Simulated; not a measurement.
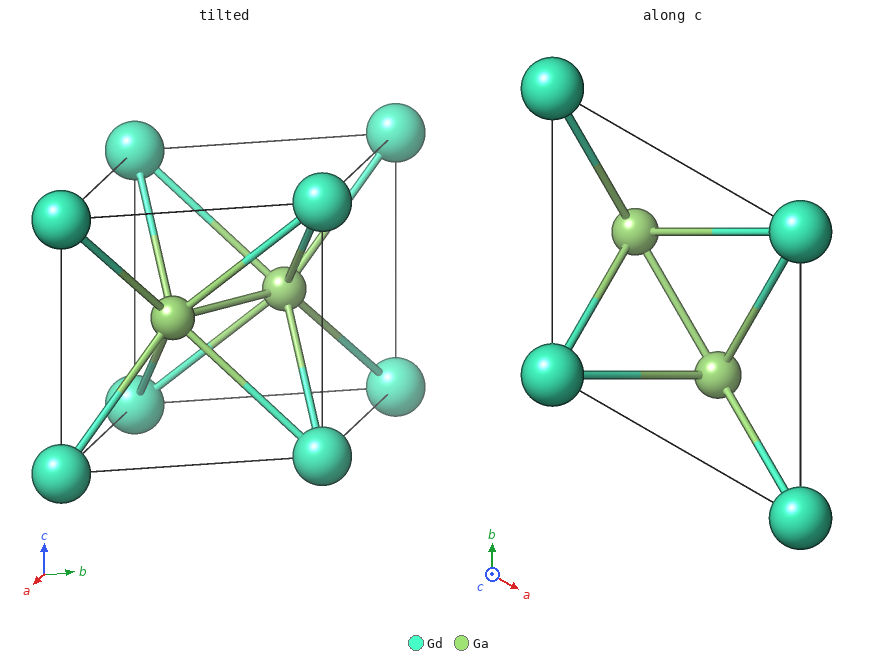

Drawn in the ball-and-stick manner and seen slightly off an axis and along the c axis. The frame is the conventional unit cell; atoms at its boundary are shown with their periodic copies. Cell: a = 4.27 Å, b = 4.27 Å, c = 4.18 Å, α = 90.00°, β = 90.00°, γ = 120.00°.

The structure is a structure as deposited in the Crystallography Open Database, scaled to 103.1 % of the listed volume; no relaxation was done. It went into a calculation with the program.

Q: State composition, symmetry and coordination.

A: Chemical formula GdGa₂. The atoms follow space group P6/mmm (No. 191); the Bravais lattice is primitive hexagonal. The arrangement is known as AlB₂ type. Cell content 1 Gd, 2 Ga; Z = 1. The Gd atoms are each bonded to twelve Ga at about 3.2 Å. Around each Ga lie six Gd and three Ga (about 3.2 Å to Gd, 2.5 Å to Ga). The bonds build a three-dimensional framework.

Results below were computed with an electronic-structure code, DFT, PAW plane waves, PBE+U; the settings were an energy cutoff of 420 eV, k-points about 0.28 Å⁻¹ apart, Gaussian smearing of 0.17 eV, U_eff = 4.89 eV on Gd f, collinear spins.

Q: Which atoms carry magnetic moments in this run, and how do they order?

A: The state reached is antiferromagnetic. Sizes: Gd 7.2 μB; net moment 0.0 μB in the run's cell of 6 atoms.

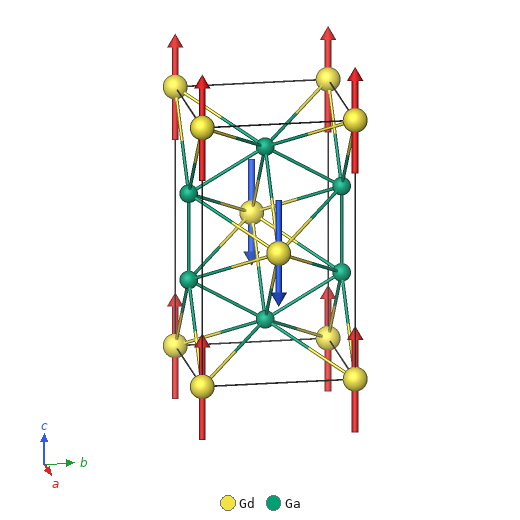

Site moments above 0.25 μB as arrows, small induced ones on non-metal atoms left out (red along the largest or up, blue against, purple across). The run's cell of 6 atoms is drawn in a reduced setting, so axes and origin can differ from the first picture.

Q: Does it come out as a metal, or with a gap?

A: No gap: in this calculation bands cross the Fermi level.

Q: What net charge does each kind of atom have (Bader)?

A: Gd +1.40 e; Ga -0.70 e.

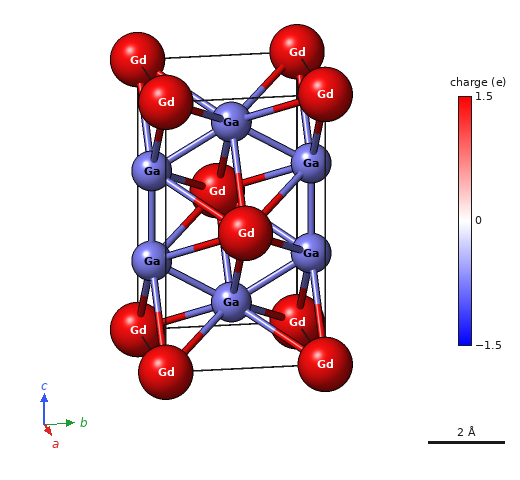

The atoms coloured by those charges. The run's cell of 6 atoms is drawn in a reduced setting, so axes and origin can differ from the first picture.

Q: Has the structure come to rest?

A: No. The largest force is 0.02 eV/Å. The pressure is -1.1 GPa, so the cell would contract.

The run behind this (6 atoms in its input) needed 4.6 min of wall time on one thread (processor not recorded). The program was a development build.
